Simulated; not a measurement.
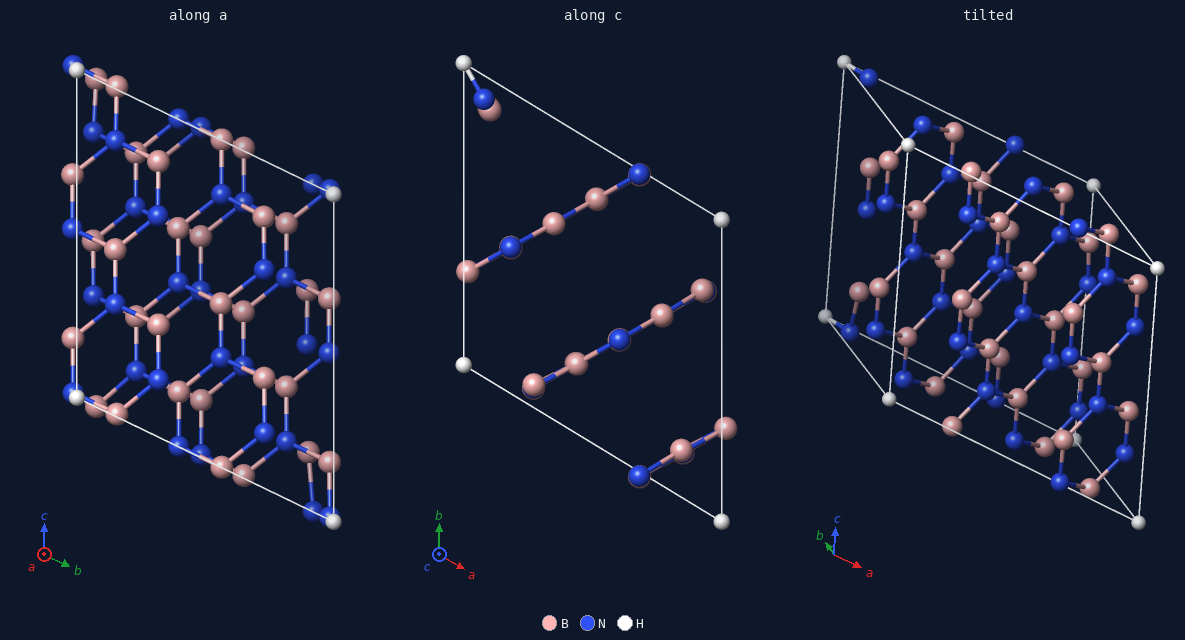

The structure above is drawn in ball-and-stick style and viewed along the a axis, along the c axis and slightly off an axis. Lines trace the edges of the simulation cell. Cell: a = 7.964 Å, b = 7.964 Å, c = 8.684 Å, α = 105.79°, β = 105.79°, γ = 114.00°.

Caption:

Its composition is B24HN24. No point symmetry survives, so the space group is P1. Cell content 24 B, 1 H, 24 N; Z = 1. B is linked to three N in a distorted trigonal planar arrangement at about 1.4 to 1.5 Å. H is linked to one N at about 1.1 Å. The contacts within bonding distance build BN and B12HN12 layers parallel to (1-10).

The initial geometry was a structure listed in the Materials Project, repeated into a supercell with a point defect put in. The atoms were relaxed in a fixed cell with DFT PBE+D3(BJ), scalar-relativistic, plane waves, PAW.

Cost: the PBE+D3(BJ) relaxation behind this (49 atoms in its input) needed 4 min of wall time on 4 threads of Arm Neoverse V1, with a peak memory of 1.4 GiB. The host was shared with other jobs. The program was a development build.
